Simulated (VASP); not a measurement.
# Geometry relaxation, with input and output: Ni3Si (part 2 of 2)

Ni3Si (Pm-3m, 4 atoms in the cell); Kohn-Sham DFT of a periodic cell, PBE, VASP PAW PBE potentials, recommended, no spin polarisation (VASP 6.6.1); cutoff 600 eV, 10×10×10 k-mesh, methfessel-paxton of 0.1 eV. The structure derives from an entry of the Crystallography Open Database.

Geometry of the input (Å; fractional positions):
```
3.5420  0.0000  0.0000
0.0000  3.5420  0.0000
0.0000  0.0000  3.5420
Si 0.0000  0.0000  0.0000
Ni 0.0000  0.5000  0.5000
Ni 0.5000  0.0000  0.5000
Ni 0.5000  0.5000  0.0000
```

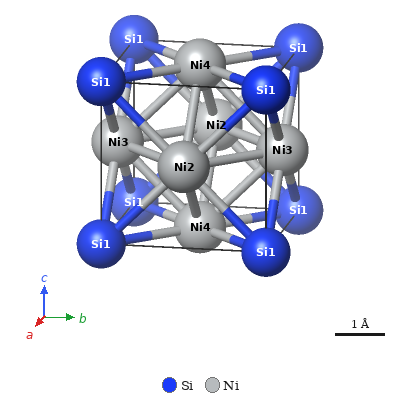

Figure 1. The geometry at step 1 of the log (ball-and-stick view of the cell of the calculation, seen slightly off an axis; atoms are numbered from 1 in the order of the input).

**Parts of OUTCAR, continued**
```
 Free energy of the ion-electron system (eV)
  ---------------------------------------------------
  ext. energy  EPLUGINS =         0.00000000
  ---------------------------------------------------
  free energy    TOTEN  =       -23.65442121 eV

  energy without entropy =      -23.65433663  energy(sigma->0) =      -23.65439302

------------------------ aborting loop because EDIFF is reached ----------------------------------------

  FORCE on cell =-STRESS in cart. coord.  units (eV):
  Direction    XX          YY          ZZ          XY          YZ          ZX
  --------------------------------------------------------------------------------------
  -------------------------------------------------------------------------------------
  Total       -1.6973504     -1.6973504     -1.6973504     -0.0000000      0.0000000     -0.0000000
  in kB      -61.1978862    -61.1978862    -61.1978862     -0.0000000      0.0000000     -0.0000000
  external PRESSURE =     -61.1978862 kB  Pullay stress =       0.0000000 kB

 VOLUME and BASIS-vectors are now :
 -----------------------------------------------------------------------------
  energy-cutoff  :      600.00
  volume of cell :       44.44
      direct lattice vectors                 reciprocal lattice vectors
     3.542000000  0.000000000  0.000000000     0.282326369  0.000000000  0.000000000
     0.000000000  3.542000000  0.000000000     0.000000000  0.282326369  0.000000000
     0.000000000  0.000000000  3.542000000     0.000000000  0.000000000  0.282326369

 POSITION                                       TOTAL-FORCE (eV/Angst)
 -----------------------------------------------------------------------------------
      0.00000      0.00000      0.00000         0.000000      0.000000      0.000000
      0.00000      1.77100      1.77100         0.000000      0.000000      0.000000
      1.77100      0.00000      1.77100         0.000000      0.000000      0.000000
      1.77100      1.77100      0.00000         0.000000      0.000000      0.000000
 -----------------------------------------------------------------------------------
    total drift:                                0.000000      0.000000      0.000000

  FREE ENERGIE OF THE ION-ELECTRON SYSTEM (eV)
  ---------------------------------------------------
  free  energy   TOTEN  =       -23.6544212135 eV

  energy  without entropy=      -23.6543366297  energy(sigma->0) =      -23.65439302

--------------------------------------- Ionic step        2  -------------------------------------------

 number of electron      33.9999972 magnetization

------------------------ aborting loop because EDIFF is reached ----------------------------------------

  FORCE on cell =-STRESS in cart. coord.  units (eV):
  Direction    XX          YY          ZZ          XY          YZ          ZX
  --------------------------------------------------------------------------------------
  -------------------------------------------------------------------------------------
  Total        1.8564861      1.8564861      1.8564861     -0.0000000     -0.0000000      0.0000000
  in kB       71.2204874     71.2204874     71.2204874     -0.0000000     -0.0000000      0.0000000
  external PRESSURE =      71.2204874 kB  Pullay stress =       0.0000000 kB

 VOLUME and BASIS-vectors are now :
 -----------------------------------------------------------------------------
  energy-cutoff  :      600.00
  volume of cell :       41.76
      direct lattice vectors                 reciprocal lattice vectors
     3.469491108  0.000000000 -0.000000000     0.288226708  0.000000000 -0.000000000
    -0.000000000  3.469491108 -0.000000000    -0.000000000  0.288226708 -0.000000000
     0.000000000  0.000000000  3.469491108     0.000000000  0.000000000  0.288226708

 POSITION                                       TOTAL-FORCE (eV/Angst)
 -----------------------------------------------------------------------------------
      0.00000      0.00000      0.00000         0.000000     -0.000000      0.000000
      0.00000      1.73475      1.73475        -0.000000      0.000000      0.000000
      1.73475      0.00000      1.73475         0.000000      0.000000      0.000000
      1.73475      1.73475     -0.00000         0.000000     -0.000000      0.000000
 -----------------------------------------------------------------------------------
    total drift:                                0.000000      0.000000      0.000000

  FREE ENERGIE OF THE ION-ELECTRON SYSTEM (eV)
  ---------------------------------------------------
  free  energy   TOTEN  =       -23.6522760757 eV

  energy  without entropy=      -23.6521961940  energy(sigma->0) =      -23.65224945

--------------------------------------- Ionic step        3  -------------------------------------------

 number of electron      33.9999978 magnetization

 Free energy of the ion-electron system (eV)
  ---------------------------------------------------
  ext. energy  EPLUGINS =         0.00000000
  ---------------------------------------------------
  free energy    TOTEN  =       -23.68080130 eV

  energy without entropy =      -23.68071287  energy(sigma->0) =      -23.68077183

 E-fermi :  10.6291     XC(G=0): -13.0984     alpha+bet :-18.0339

 val. band max:       10.6287379539   @ k =   0.1000   0.1000   0.0000
 cond. band min:      10.6868164318   @ k =   0.0000   0.0000   0.0000
 fundamental gap:      0.0580784779
 Fermi energy:        10.6291277733

 k-point     1 :       0.0000    0.0000    0.0000
  band No.  band energies     occupation
      1      -1.2706      2.00000
      2       5.7867      2.00000
      3       6.6077      2.00000
      4       6.6077      2.00000
      5       7.1257      2.00000
      6       7.1257      2.00000
      7       7.1257      2.00000
      8       9.1102      2.00000
      9       9.1102      2.00000
     10       9.1102      2.00000
     11       9.7717      2.00000
     12       9.7717      2.00000
     13       9.7717      2.00000
     14      10.0337      2.00000
     15      10.0337      2.00000
     16      10.3591      2.00090
     17      10.6868      0.18125
     18      10.6868      0.18125
     19      10.6868      0.18125
     20      15.4808      0.00000
     21      16.9839      0.00000

 k-point     2 :       0.1000    0.0000    0.0000
  band No.  band energies     occupation
      1      -1.1536      2.00000
      2       5.8061      2.00000
      3       6.4421      2.00000
      4       6.6905      2.00000
      5       7.1152      2.00000
      6       7.1152      2.00000
      7       7.1597      2.00000
      8       8.8861      2.00000
      9       8.8861      2.00000
     10       9.0730      2.00000
     11       9.4165      2.00000
     12       9.8733      2.00000
     13       9.8733      2.00000
     14      10.0357      2.00000
     15      10.0450      2.00000
     16      10.3110      2.00007
     17      10.6870      0.17980
     18      10.9162     -0.00038
     19      10.9162     -0.00038
     20      15.7349      0.00000
     21      16.9591      0.00000

 k-point     3 :       0.2000    0.0000    0.0000
  band No.  band energies     occupation
      1      -0.8098      2.00000
      2       5.4941      2.00000
      3       6.2549      2.00000
      4       6.9252      2.00000
      5       7.0761      2.00000
      6       7.0761      2.00000
      7       7.2555      2.00000
      8       8.6045      2.00000
      9       8.6045      2.00000
     10       8.9542      2.00000
     11       8.9687      2.00000
     12       9.8181      2.00000
     13       9.8181      2.00000
     14       9.9198      2.00000
     15      10.0298      2.00000
     16      10.1791      2.00000
     17      10.6873      0.17689
     18      11.5947     -0.00000
     19      11.5947     -0.00000
     20      15.9392      0.00000
     21      16.8879      0.00000

 k-point     4 :       0.3000    0.0000    0.0000
  band No.  band energies     occupation
      1      -0.2668      2.00000
      2       4.5217      2.00000
      3       6.4475      2.00000
      4       7.0053      2.00000
      5       7.0053      2.00000
      6       7.2663      2.00000
      7       7.3933      2.00000
      8       8.4684      2.00000
      9       8.4684      2.00000
     10       8.7473      2.00000
     11       8.8202      2.00000
     12       9.6276      2.00000
     13       9.6276      2.00000
     14       9.6996      2.00000
     15       9.8923      2.00000
     16      10.0966      2.00000
     17      10.6877      0.17312
     18      12.5285     -0.00000
     19      12.5285     -0.00000
     20      15.9447      0.00000
     21      16.7849      0.00000

 k-point     5 :       0.4000    0.0000    0.0000
  band No.  band energies     occupation
      1       0.3851      2.00000
      2       3.4795      2.00000
      3       6.6843      2.00000
      4       6.9335      2.00000
      5       6.9335      2.00000
      6       7.5307      2.00000
      7       7.6144      2.00000
      8       8.4579      2.00000
      9       8.4579      2.00000
     10       8.6741      2.00000
     11       8.7101      2.00000
     12       9.4328      2.00000
     13       9.4328      2.00000
     14       9.4713      2.00000
     15       9.6429      2.00000
     16      10.0967      2.00000
     17      10.6880      0.17016
     18      13.5659      0.00000
     19      13.5659      0.00000
     20      15.8893      0.00000
     21      16.6874      0.00000

 [... the levels of 18 k-points are left out ...]

 k-point    24 :       0.3000    0.1000    0.1000
  band No.  band energies     occupation
      1      -0.0513      2.00000
      2       4.6799      2.00000
      3       6.3997      2.00000
      4       6.8240      2.00000
      5       6.8363      2.00000
      6       7.3740      2.00000
      7       7.5033      2.00000
      8       8.2152      2.00000
      9       8.4772      2.00000
     10       8.6585      2.00000
     11       9.0619      2.00000
     12       9.4958      2.00000
     13       9.5004      2.00000
     14       9.8682      2.00000
     15       9.9488      2.00000
     16       9.9821      2.00000
     17      10.5406      2.01749
     18      12.1575     -0.00000
     19      12.2915     -0.00000
     20      16.6267      0.00000
     21      17.0467      0.00000

 [... further k-points ...]

------------------------ aborting loop because EDIFF is reached ----------------------------------------

  FORCE on cell =-STRESS in cart. coord.  units (eV):
  Direction    XX          YY          ZZ          XY          YZ          ZX
  --------------------------------------------------------------------------------------
  -------------------------------------------------------------------------------------
  Total       -0.0122558     -0.0122558     -0.0122558      0.0000000      0.0000000      0.0000000
  in kB       -0.4556346     -0.4556346     -0.4556346      0.0000000      0.0000000      0.0000000
  external PRESSURE =      -0.4556346 kB  Pullay stress =       0.0000000 kB

 VOLUME and BASIS-vectors are now :
 -----------------------------------------------------------------------------
  energy-cutoff  :      600.00
  volume of cell :       43.10
      direct lattice vectors                 reciprocal lattice vectors
     3.506002909  0.000000000 -0.000000000     0.285225091  0.000000000 -0.000000000
    -0.000000000  3.506002909 -0.000000000    -0.000000000  0.285225091 -0.000000000
     0.000000000  0.000000000  3.506002909     0.000000000  0.000000000  0.285225091

 POSITION                                       TOTAL-FORCE (eV/Angst)
 -----------------------------------------------------------------------------------
      0.00000      0.00000      0.00000         0.000000     -0.000000      0.000000
      0.00000      1.75300      1.75300        -0.000000      0.000000      0.000000
      1.75300      0.00000      1.75300         0.000000      0.000000      0.000000
      1.75300      1.75300     -0.00000         0.000000     -0.000000      0.000000
 -----------------------------------------------------------------------------------
    total drift:                                0.000000      0.000000      0.000000

  FREE ENERGIE OF THE ION-ELECTRON SYSTEM (eV)
  ---------------------------------------------------
  free  energy   TOTEN  =       -23.6808013033 eV

  energy  without entropy=      -23.6807128720  energy(sigma->0) =      -23.68077183

 reached required accuracy - stopping structural energy minimisation
```

**CONTCAR**
```
SiNi3
   1.00000000000000
     3.5060029086492173    0.0000000000000000   -0.0000000000000000
    -0.0000000000000000    3.5060029086492173   -0.0000000000000000
     0.0000000000000000    0.0000000000000000    3.5060029086492173
  Si              Ni
     1     3
Direct
     0.0000000000000000    0.0000000000000000    0.0000000000000000
     0.0000000000000000    0.5000000000000000    0.5000000000000000
     0.5000000000000000    0.0000000000000000    0.5000000000000000
     0.5000000000000000    0.5000000000000000    0.0000000000000000

  0.00000000E+00  0.00000000E+00  0.00000000E+00
  0.00000000E+00  0.00000000E+00  0.00000000E+00
  0.00000000E+00  0.00000000E+00  0.00000000E+00
  0.00000000E+00  0.00000000E+00  0.00000000E+00
```

**Trajectory as extended XYZ (Å, eV, eV/Å), 3 frames, from step=0 to step=2**
```
4
Lattice="3.5420 0.0000 0.0000 0.0000 3.5420 0.0000 0.0000 0.0000 3.5420" Properties=species:S:1:pos:R:3:forces:R:3 step=0 energy=-23.65442
Si    0.0000    0.0000    0.0000    0.0000   0.0000   0.0000
Ni    0.0000    1.7710    1.7710    0.0000   0.0000   0.0000
Ni    1.7710    0.0000    1.7710    0.0000   0.0000   0.0000
Ni    1.7710    1.7710    0.0000    0.0000   0.0000   0.0000
4
Lattice="3.4695 0.0000 -0.0000 -0.0000 3.4695 -0.0000 0.0000 0.0000 3.4695" Properties=species:S:1:pos:R:3:forces:R:3 step=1 energy=-23.65228
Si    0.0000    0.0000    0.0000    0.0000   0.0000   0.0000
Ni    0.0000    1.7347    1.7347    0.0000   0.0000   0.0000
Ni    1.7347    0.0000    1.7347    0.0000   0.0000   0.0000
Ni    1.7347    1.7347    0.0000    0.0000   0.0000   0.0000
4
Lattice="3.5060 0.0000 -0.0000 -0.0000 3.5060 -0.0000 0.0000 0.0000 3.5060" Properties=species:S:1:pos:R:3:forces:R:3 step=2 energy=-23.68080
Si    0.0000    0.0000    0.0000    0.0000   0.0000   0.0000
Ni    0.0000    1.7530    1.7530    0.0000   0.0000   0.0000
Ni    1.7530    0.0000    1.7530    0.0000   0.0000   0.0000
Ni    1.7530    1.7530    0.0000    0.0000   0.0000   0.0000
```

**Summary**

| quantity | value |
| --- | --- |
| outcome | converged |
| space group (tolerance 0.01 Å) | Pm-3m (221) |
| electrons treated | 34 |
| free energy | −23.6808 eV |
| Fermi energy | 10.629 eV |
| gap on the k-point mesh | none (metallic) |
| pressure | −0.05 GPa |
| final volume | 43.10 Å³ |
| largest force (length of the vector) at the end | under 0.001 eV/Å |
| final cell | a = 3.506 Å, b = 3.506 Å, c = 3.506 Å, α = 90.00°, β = 90.00°, γ = 90.00° |
| hardware | 1 thread of Intel Xeon @ 2.50GHz (Skylake/Cascade Lake), 176 GiB of memory available, shared host |
| wall time | 2.2 min |
| peak memory | 0.2 GiB |

**Remarks**

The run has no spin polarisation, so a magnetic state may lie lower.
